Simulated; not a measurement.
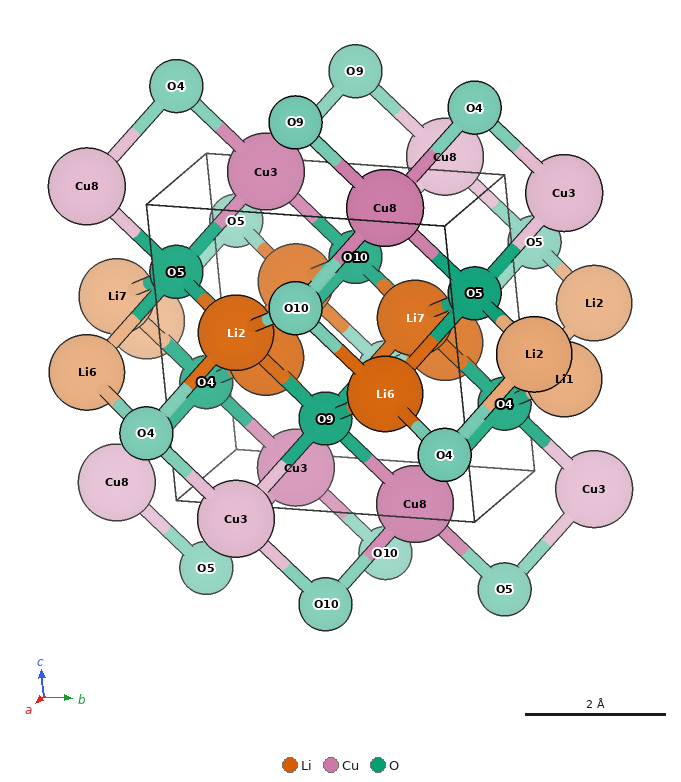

*The structure as given in the input (ball-and-stick view of the reduced cell, seen slightly off an axis; neighbours outside the cell are drawn fainter; atoms are numbered from 1 in the order of the input).*

Li$_{2}$CuO$_{2}$: single-point calculation

The run: single-point calculation of Li$_{2}$CuO$_{2}$ (Immm, 10 atoms in the cell). Method and program: DFT PBE+U, scalar-relativistic, plane waves, PAW, Ueff = 4 eV on Cu d, spin-polarised.

The structure derives from an entry of the Crystallography Open Database. Figures and captions count atoms from 1; the log counts them from 0 in places.

Input file
```yaml
crystal:
  lattice:
    - [1.4516567016, -1.8544356736, 4.6842291959]
    - [1.4516567016, -1.8544356736, -4.6842291959]
    - [2.9033134032, 3.7088713472, 0.0]
  atoms:
    - { symbol: Li, position: [0.0391518118, -0.5391518118, 0.25] }
    - { symbol: Li, position: [0.4608481882, 0.0391518118, 0.25] }
    - { symbol: Cu, position: [-0.25, -0.25, 0.25], spin: 1.0 }
    - { symbol: O, position: [0.355623527, -0.355623527, 0.0] }
    - { symbol: O, position: [0.644376473, -0.644376473, 0.0] }
    - { symbol: Li, position: [0.5391518118, -0.0391518118, 0.75] }
    - { symbol: Li, position: [0.9608481882, 0.5391518118, 0.75] }
    - { symbol: Cu, position: [0.25, 0.25, 0.75], spin: -1.0 }
    - { symbol: O, position: [0.855623527, 0.144376473, 0.5] }
    - { symbol: O, position: [1.144376473, -0.144376473, 0.5] }
basis:
  ecutwfc: 420
  ecutrho_ratio: 4
kpoints:
  mp_grid: { grid: [6, 6, 4] }
hamiltonian:
  xc: pbe
  hubbard: { sites: [{ species: Cu, l: d, u_eff: 4.0 }] }
scf:
  occupations: { method: gaussian, width: 0.05 }
  lower_state_search: "off"
output:
  forces: true
  stress: true
  eigenvalues: true
  populations: true
  hubbard: { sites: [{ species: Cu, l: d }] }
magnetization:
  spin_polarized: true
checkpoint:
  read: start.run
  write: ck
  compress: false
  write_wavefunctions: false
  write_every: 100000
```

Hardware: 8 threads of Arm Neoverse V1, 24 GiB of memory available, shared host.

Run as:
```bash
dft run input.yaml --threads 8 --pin off --max-ram 22528MiB --backend cpu --events-out ev --progress --plain --runs-dir out
```

Output
```
Li: projections on atomic orbitals take those of the free atom 1s2 2s1, of charge +0.00 (hamiltonian.pseudopotentials.projection_atoms); the dataset's partial waves leave at most 8.9e-11 of an orbital's norm unspanned inside its sphere
Cu: projections on atomic orbitals take those of the free atom [Ne] 3s2 3p6 3d10 4s1, of charge +0.00 (hamiltonian.pseudopotentials.projection_atoms); the dataset's partial waves leave at most 2.0e-6 of an orbital's norm unspanned inside its sphere
O: projections on atomic orbitals take those of the free atom [He] 2s2 2p4, of charge +0.00 (hamiltonian.pseudopotentials.projection_atoms); the dataset's partial waves leave at most 1.9e-8 of an orbital's norm unspanned inside its sphere
Engine: dft, aarch64-unknown-linux-gnu
Pseudopotentials: kind: paw
Pseudopotential: Li, paw, valence charge 3, recommended cutoff 420 eV (normal), Li.paw
Pseudopotential: Cu, paw, valence charge 19, recommended cutoff 420 eV (normal), Cu.paw
Pseudopotential: O, paw, valence charge 6, recommended cutoff 420 eV (normal), O.paw
Functional definition: PBE
  parameter kappa = 0.804
  parameter beta = 0.06672455060314922
  exchange = pbe_x(kappa = kappa, mu = beta*pi^2/3)
  correlation = pbe_c(beta = beta)
Crystal: 10 atoms, lattice volume = 100.880 Å³
Basis set: ecut = 420 eV, 1971 PW (Γ), exchange–correlation on 72×72×64 points (8 copies of the dense FFT grid, shifted against one another)
Bands: 48, of which v1, the nominal top of the filled ones, is band 37 counted from 1 (36 counted from 0)
Symmetry: 4 space group operations
Space group: C2/m (ITA 12), of the structure as read, at distance tolerance 4.7e-5 Å
Magnetic group: BNS 12.63 (UNI 70), of the structure as read, at distance tolerance 4.7e-5 Å
k-points: 47 of 144
Non-local potential: Li, projectors of the file, l = 0: 3, l = 1: 2, l = 2: 1
Non-local potential: Cu, projectors of the file, l = 0: 3, l = 1: 2, l = 2: 3, l = 3: 1
Non-local potential: O, projectors of the file, l = 0: 2, l = 1: 2, l = 2: 1
PAW form: soft (Blöchl's): semilocal exchange-correlation on the pseudo side does not see the compensation charge
PAW one-centre angular grid: Li, 110 points (default); XC on 64 Gauss nodes
PAW one-centre angular grid: Cu, 590 points (default); XC on 64 Gauss nodes
PAW one-centre angular grid: O, 110 points (default); XC on 64 Gauss nodes
Initial density: read from a saved state, or passed on in memory by an earlier SCF of this step, an earlier step, the calling program or the single point that the run made first
Stability of the state it starts from, as read at its close in the collinear treatment: not read negative (Ritz values of 1 − χ₀K, real part plus size of imaginary part, from 0.73 to 0.75, by its mixing steps under the symmetry group of the SCF that read it); its run was given moments
Starting moments: Σ|m| = 2 μB on 2 of 10 sites; this step starts from the density that it was given
Initial wavefunctions: pseudopotential atomic-orbital guess
Functional: x = pbe(κ = 0.804, μ = 0.2195149727645171), c = pbe(β = 0.06672455060314922)
the translation (0.5, 0.5, 0.5) carries every atom to within crystal.symmetry.tolerance of an atom of its element with the starting moment reversed, but both spin channels are solved: the run starts from a saved state that isn't shown to keep it, or this solve from the single point that its walk made first
iter 1 solved again at ethr=7.77e-8 eV; its pass at ethr=3.10e-3 eV (dr2=5.75e-5 eV) is discarded
SCF iter   1: F=—  HF=-16341.463686 eV  |F-HF|=—  |Δ(HF+E_count)|=         —  Δρ=7.51e-6 (↑7.51e-6 ↓7.50e-6)  dr2=7.57e-8  dr2_m=1.19e-8  M=0.000 μB ∫|m|=1.791 μB  β_m=0.30  ethr=7.77e-8  ⟨swp⟩=3.2  Hψ=28616  notcnv=0
preconditioner: auto → Resta (q_TF=auto, 2.591 Å⁻¹)  ε∞=4.9  [insulator: Δε(μ)=1.048 eV  Ē_g=13.213 eV  σ=0.050 eV  W_gap=1.00  n_scr=24 (ndim 8)  ℏωp=26.1 eV  f_vac=0.106  D(μ)=0.00/eV (n_scr^D=0)  ε∞_Penn≈4.9]
spin=Collinear: Resta preconditioning applied to the charge; magnetization (m = ρ↑ − ρ↓) channel mixes plain (no charge-response kernel on spin).
SCF iter   2: F=-16341.463686 eV  HF=-16341.463686 eV  |F-HF|=6.79e-8  |Δ(HF+E_count)|=   5.83e-8  Δρ=4.57e-6 (↑4.57e-6 ↓4.57e-6)  dr2=1.87e-8  dr2_m=3.32e-9  M=0.000 μB ∫|m|=1.791 μB  ethr=1.02e-10  ⟨swp⟩=6.9  Hψ=16927  notcnv=0
SCF 1 converged in 2 iterations: F = -16341.463686 eV  dr2 = 1.87e-8
  greatest PAW one-centre occupation: 1.000 electrons in one spin orbital (limit 2), on the Cu atom at site 7 (counted from 0), in its partial waves of l = 0
SCF converged after 2 iterations
Magnetization: 0.0000 μB (37.0000 up, 37.0000 down)
Absolute magnetization: 1.7919 μB (∫|ρ↑−ρ↓|, with the PAW one-centre terms)
Spin contamination: 0.9737 ħ² per cell (⟨S²⟩ above its minimum at these occupations)
Per-site moments (μB) at R_I (Å): [(-0.005466463385619938, 0.8069341046026008), (-0.005466463385619988, 0.8069341046026011), (0.590201358865464, 0.8184558547908739), (3.486778022487188e-11, 0.8069341046026007), (3.4867862969932313e-11, 0.8069341046026007), (0.00546646367280442, 0.8069341046026007), (0.005466463672804366, 0.8069341046026007), (-0.5902013666940574, 0.8184558547908742), (3.4867779202608995e-11, 0.8069341046026008), (3.4867738625495656e-11, 0.8069341046026008)]
Free energy (F): -16341.463686 eV
Harris-Foulkes:  -16341.463686 eV  (|F-HF|=6.79e-8)
Internal energy: -16341.463686 eV  (E = F + TS)
E sigma→0 (E₀):  -16341.463686 eV
Fermi energy:    6.559342 eV
--- Per-component energies (eV) ---
  E_band       = -1455.312964
  E_kinetic    = 1385.825371
  E_local      = -13339.693757  (includes V_loc(G=0)·N_el)
  E_nonlocal   = 837.899670
  E_hartree    = 5722.679398
  E_xc         = -517.992017
  E_vxc        = -663.976789  (∫ρ·V_xc dr)
  E_hubbard    = 1.266350  (on-site DFT+U / exact-exchange correction)
  E_vhub       = -35.011968  (the Hubbard potential's part of the band-sum identity)
  E_paw        = -4036.643329  (= ΣΔE_a)
  E_vpaw       = -1085.736746  (= ΣTr[D̂ρ^β])
  E_aug_tail   = 0.010410  (compensation charges beyond the density's cutoff)
  E_ewald      = -6394.815781
  E_smearing   = -0.000000  (= −TS)
  E_closure    = -0.000000  (closes the sum)
  Σ components = -16341.463686   (vs F -16341.463686, Δ=0.00e0)
--- Forces (eV/Å), atoms counted from 1 ---
  atom   1  Li     0.00000000     0.00000000     0.01076569
  atom   2  Li     0.00000000     0.00000000    -0.01076569
  atom   3  Cu     0.00000000     0.00000000     0.00000000
  atom   4  O     -0.00000001    -0.00000000     0.04227760
  atom   5  O     -0.00000001    -0.00000000    -0.04227760
  atom   6  Li     0.00000000     0.00000000     0.01076574
  atom   7  Li     0.00000000     0.00000000    -0.01076574
  atom   8  Cu     0.00000000     0.00000000     0.00000000
  atom   9  O      0.00000001     0.00000000     0.04227760
  atom  10  O      0.00000001     0.00000000    -0.04227760
  max |Σ_I F_I| component: 0.00e0 eV/Å
--- Stress (GPa, compression-positive) ---
        0.264974       0.010488       0.000000
        0.010501      -0.029888       0.000000
        0.000000       0.000000      -0.111662
  P = ⅓ Tr σ = 0.0411 GPa (0.411 kbar)
--- Band table (eV; the first three rows and the last of 94) ---
  k-point 0 ↑: bands = ["-106.3474", "-105.5529", "-63.9952", "-63.9881", "-63.1198", "-62.9863", "-62.9781", "-62.8309", "-37.6522", "-37.5713", "-37.5710", "-37.5210", "-11.5379", "-10.8050", "-10.6874", "-10.6380", "0.1369", "0.3337", "0.3677", "1.1309", "1.3132", "2.0293", "2.0824", "2.2648", "2.4529", "2.5420", "2.5601", "2.7063", "3.2479", "3.5433", "3.8560", "4.1128", "4.2764", "4.6463", "4.7016", "4.8616", "5.7168", "7.4773", "8.6377", "9.8290", "12.3165", "13.7150", "14.8337", "15.3128", "16.1787", "16.5433", "16.6796", "18.0917"]
  k-point 1 ↑: bands = ["-106.3473", "-105.5528", "-63.9952", "-63.9881", "-63.1198", "-62.9864", "-62.9782", "-62.8310", "-37.6405", "-37.5829", "-37.5641", "-37.5282", "-11.4402", "-10.9233", "-10.6965", "-10.6259", "0.3099", "0.3266", "0.6543", "1.2594", "1.3770", "1.7404", "1.9464", "2.0438", "2.2302", "2.2769", "2.9108", "3.0230", "3.2373", "3.4943", "3.9603", "3.9948", "4.2105", "4.3091", "4.4709", "4.7032", "5.8437", "7.5086", "9.2010", "9.9089", "12.9901", "14.1045", "14.9531", "15.0283", "15.5684", "16.7086", "17.7605", "17.8055"]
  k-point 2 ↑: bands = ["-106.3472", "-105.5527", "-63.9952", "-63.9882", "-63.1198", "-62.9864", "-62.9782", "-62.8310", "-37.6163", "-37.6070", "-37.5508", "-37.5418", "-11.1931", "-11.1908", "-10.7032", "-10.6162", "0.2874", "0.7510", "0.8355", "1.4695", "1.4896", "1.5450", "1.7644", "1.7830", "1.8310", "2.2831", "2.9457", "3.2446", "3.3896", "3.5475", "3.7080", "3.7321", "4.1185", "4.3476", "4.3504", "4.4504", "5.9479", "7.5495", "9.8394", "9.9141", "14.2541", "14.2834", "14.6237", "14.6946", "16.8254", "16.8306", "16.9595", "16.9871"]
  k-point 46 ↓: bands = ["-106.3472", "-105.5527", "-63.9952", "-63.9882", "-63.1198", "-62.9864", "-62.9782", "-62.8310", "-37.6161", "-37.6065", "-37.5511", "-37.5422", "-11.0512", "-11.0476", "-10.8540", "-10.7737", "0.0935", "1.0110", "1.1436", "1.1869", "1.3815", "1.4595", "1.6590", "1.7482", "1.8910", "2.1697", "2.5283", "2.9065", "3.6734", "3.8066", "3.9869", "4.1473", "4.4124", "4.4451", "4.5886", "4.7550", "5.1759", "7.0823", "10.4562", "10.5520", "13.8063", "13.8512", "14.0444", "14.1144", "16.1922", "16.2493", "17.9651", "17.9796"]
Occupation matrices written to [file]
--- Löwdin populations: 10 sites ---
  site symbol       q [e]    m [muB]
     0     Li      2.2859    -0.0031
     1     Li      2.2859    -0.0031
     2     Cu     17.9678     0.5235
     3      O      7.0999     0.0000
     4      O      7.0999     0.0000
     5     Li      2.2859     0.0031
     6     Li      2.2859     0.0031
     7     Cu     17.9678    -0.5235
     8      O      7.0999     0.0000
     9      O      7.0999     0.0000
  spilling = 0.007043 (of n_electrons = 74.000000)
--- Occupation matrices: 2 shells (run DFT+U table (all-electron-ortho-atomic); ε = 1.97e-3) ---
  Cu2 d_3D: site group D2h (mmm); on the run's cell C2h (2/m)
  Cu2 d_3D up     Tr n = 4.9633  λ = 0.975 0.993 0.998 0.999 0.999  [x2-y2 0.87 Ag(1.00)/Ag(1.00) | xz 1.00 B1g(1.00)/Bg(1.00) | 3× xy 0.33 Ag(0.33)/Ag(0.67)]
  Cu2 d_3D dn     Tr n = 4.4229  λ = 0.456 0.971 0.998 0.999 0.999  [xz 1.00 B1g(1.00)/Bg(1.00) | x2-y2 0.86 Ag(1.00)/Ag(1.00) | 3× yz 0.33 Ag(0.33)/Ag(0.67)]
  Cu7 d_3D: site group D2h (mmm); on the run's cell C2h (2/m)
  Cu7 d_3D up     Tr n = 4.4229  λ = 0.456 0.971 0.998 0.999 0.999  [xz 1.00 B1g(1.00)/Bg(1.00) | x2-y2 0.86 Ag(1.00)/Ag(1.00) | 3× yz 0.33 Ag(0.33)/Ag(0.67)]
  Cu7 d_3D dn     Tr n = 4.9633  λ = 0.975 0.993 0.998 0.999 0.999  [x2-y2 0.87 Ag(1.00)/Ag(1.00) | xz 1.00 B1g(1.00)/Bg(1.00) | 3× xy 0.33 Ag(0.33)/Ag(0.67)]
  Tr n, λ and their labels are of the run-group-symmetrised matrices; stabiliser: 8 of 16 elements of G0×{1,Θ} (closed), max defect 8.0e-9 at τ = 4.2e-4
```

File populations.tsv
```
# site	symbol	l	j	q_up	q_dn
# orbitals = lowdin
# n_electrons = 74.000000
# spilling = 0.007043
# projection_atom_Li: 1s2 2s1
# projection_atom_Cu: [Ne] 3s2 3p6 3d10 4s1
# projection_atom_O: [He] 2s2 2p4
0	Li	0_1S	-	0.971148	0.971468
0	Li	0_2S	-	0.170298	0.173031
1	Li	0_1S	-	0.971148	0.971468
1	Li	0_2S	-	0.170298	0.173031
2	Cu	0_3S	-	0.997240	0.997269
2	Cu	0_4S	-	0.284672	0.295458
2	Cu	1_3P	-	2.998937	2.999016
2	Cu	2_3D	-	4.964772	4.430423
3	O	0_2S	-	0.909813	0.909813
3	O	1_2P	-	2.640117	2.640117
4	O	0_2S	-	0.909813	0.909813
4	O	1_2P	-	2.640117	2.640117
5	Li	0_1S	-	0.971468	0.971148
5	Li	0_2S	-	0.173031	0.170298
6	Li	0_1S	-	0.971468	0.971148
6	Li	0_2S	-	0.173031	0.170298
7	Cu	0_3S	-	0.997269	0.997240
7	Cu	0_4S	-	0.295458	0.284672
7	Cu	1_3P	-	2.999016	2.998937
7	Cu	2_3D	-	4.430423	4.964772
8	O	0_2S	-	0.909813	0.909813
8	O	1_2P	-	2.640117	2.640117
9	O	0_2S	-	0.909813	0.909813
9	O	1_2P	-	2.640117	2.640117
```

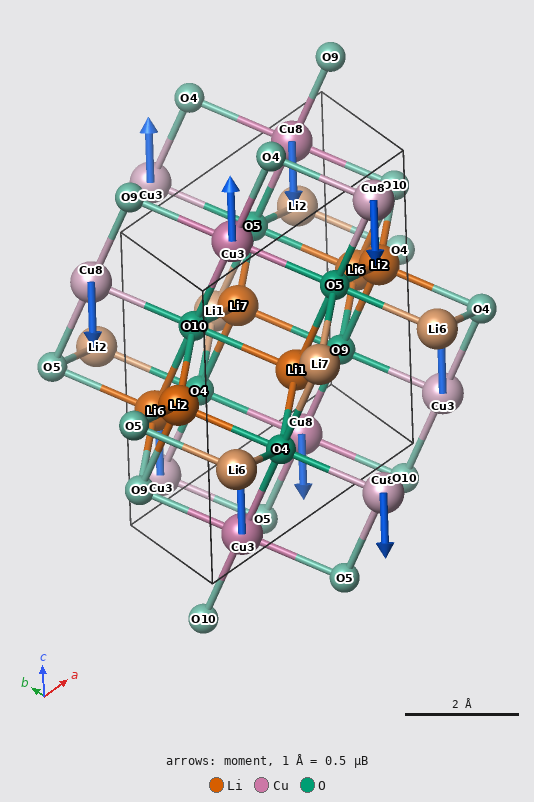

*Magnetic moments of the sites as blue arrows (ball-and-stick view of the reduced cell, seen slightly off an axis; neighbours outside the cell are drawn fainter; atoms are numbered from 1 in the order of the input); small moments hardly show. The run is collinear, so the axis drawn is arbitrary.*

Site moments: Cu8 (−0.59 μB); Cu3 (0.59 μB). They are counted near the atoms and needn't add up to the moment of the cell.

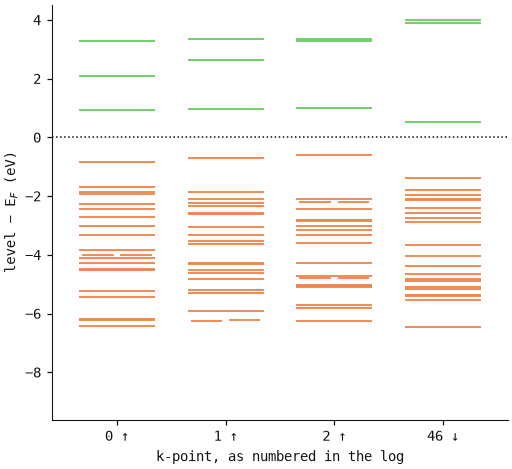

*Kohn–Sham levels near the Fermi level (dotted) at the few k-points that the log prints; levels within 0.02 eV of each other stand side by side.*

Among these points the highest filled and lowest empty levels are 1.13 eV apart; the gap on the full mesh, 1.05 eV, has an edge at a point that isn't printed.

Key numbers

```tsv
quantity	value
outcome	converged
space group (tolerance 0.01 Å)	Immm (71)
electrons treated	74
free energy	−16341.4637 eV
Fermi energy	6.559 eV
gap on the k-point mesh	1.05 eV
net moment of the cell	0.00 μB
integrated absolute moment	1.79 μB
pressure	0.04 GPa
largest force (length of the vector)	0.042 eV/Å
wall time	4.5 s (CPU time 28 s)
peak memory	0.85 GiB
```

Notes

Warnings of the run: the state was not tested for a lower one.
